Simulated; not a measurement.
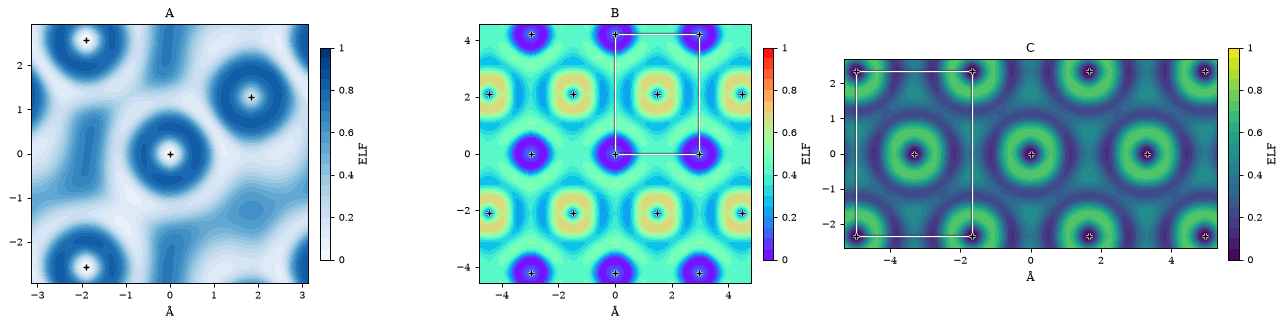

The electron localisation function of 3 systems, each on a plane through atoms (crosses mark nuclei in the plane).

Method: DFT PBEsol, scalar-relativistic, plane waves, PAW.

System 1: Zr₃O, the (100) plane of the conventional cell. Space group P6₃22.

```
Zr O
1.0
     5.58339    0.00000    0.00000
    -2.79170    4.83536    0.00000
     0.00000    0.00000    5.15593
Zr O
6 2
Direct
  0.33939 0.00000 0.00000
  0.33939 0.33939 0.50000
  0.00000 0.33939 0.00000
  0.66061 0.00000 0.50000
  0.66061 0.66061 0.00000
  0.00000 0.66061 0.50000
  0.33333 0.66667 0.25000
  0.66667 0.33333 0.75000
```

System 2: AlRu, the (011) plane of the conventional cell. Space group Pm-3m; a cell that goes back to a database of computed crystals (as listed there, or changed since), not necessarily the ambient phase; computed without spin polarisation.

```
CELL_PARAMETERS angstrom
2.97631 0.00000 0.00000
0.00000 2.97631 0.00000
0.00000 0.00000 2.97631
ATOMIC_POSITIONS crystal
Al 0.00000 0.00000 0.00000
Ru 0.50000 0.50000 0.50000
```

System 3: Ta, the (11̄0) plane of the conventional cell. Space group Im-3m; computed pressure about −4 GPa in this cell; computed without spin polarisation.

Match each panel to its system.

Answer. Panel A is system 1, Zr₃O: the plane holds Zr and O. Zr–O (2.25 Å): the ELF peaks at about 0.80 in the valence shell of O, 0.6 Å from its nucleus, and drops to about 0.10 between the two atoms: no shared electron pair shows on this line. Panel B is system 2, AlRu: the plane holds Al and Ru. Al–Ru (2.58 Å): the ELF is about 0.40 at the midpoint. Panel C is system 3, Ta: the plane holds Ta. Ta–Ta (2.86 Å): the ELF is about 0.30 at the midpoint.

Wall times: PBEsol single point, 3.4 s on one thread; PBEsol cell relaxation (2 runs, 2 to 8 atoms), 3.3 to 81 s each on 2 to 4 threads. They ran on Arm Neoverse V1 or Arm Neoverse V2. Launch command of the longest: `dft run input.yaml --threads 2 --pin off --max-ram 5120MiB --backend cpu --events-out ev --progress --plain --runs-dir out`. This isn't a like-for-like benchmark. The hosts were shared, and the program was a development build.
